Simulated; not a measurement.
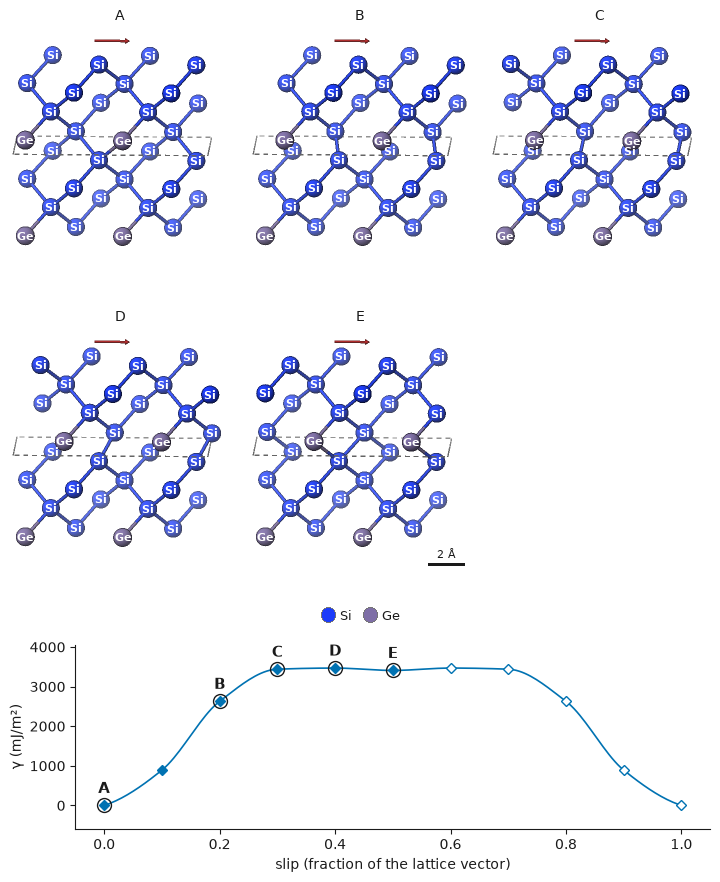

A scan of crystalline Si7Ge (P-43m): the crystal above a cut along the (1 0 0) plane of the conventional cell (between a plane of Si below and one of Ge/Si above, 1.38 Å apart) is slid rigidly by fractions of an in-plane lattice vector 5.46 Å long (a generalised stacking fault). One cut stands in each cell, which starts 10.9 Å high; nothing is relaxed, and the dashed outline marks the cut, the arrow on top the direction of slip. The lettered frames are marked on the plot. Hollow markers are points alike by symmetry, not computed again. Style: ball-and-stick. Shown: the layers on both sides of the cut, from the side, nearly along the cut plane.

These are results of DFT PBEsol, scalar-relativistic, plane waves, PAW, not measurements. Set-up: plane-wave cutoff 420 eV; k-point mesh 6 × 6 × 3; occupations gaussian; smearing width 0.03 eV; no spin polarisation. Energies (free energies at the smearing named) are counted from the relaxed crystal.

Question: Read off the main features of the energy profile.

Answer: The curve starts and ends at zero, since a full lattice vector restores the crystal. Its highest computed point is 3467 mJ/m² at slip 0.40 and 0.60, which the unstable stacking-fault energy of this rigid path equals or slightly exceeds. A local minimum shows at slip 0.5 or so, which may mark a metastable fault. The path is symmetric about half-way. Relaxation across the fault would lower the values. The band gap on the mesh, 0.28 eV in the reference, closes at 0.20, 0.30, 0.40, 0.50.

The computed points:

```tsv
slip (fraction of the lattice vector)	γ (mJ/m²)
0.00	0
0.10	892
0.20	2628
0.30	3439
0.40	3467
0.50	3408
0.60	3467
0.70	3439
0.80	2628
0.90	892
1.00	0
```

Points that are alike by symmetry were computed once.

Run times: 6 of the runs behind this (PBEsol single point; inputs of 16 atoms) needed 16 to 64 s of wall time each (median 50 s), on 2 threads of Intel Xeon Platinum 8175M (Skylake/Cascade Lake). Launch command: `dft run input.yaml --threads 2 --pin off --max-ram 5120MiB --backend cpu --events-out ev --progress --plain --runs-dir out`. The hosts were shared, and the program was a development build.
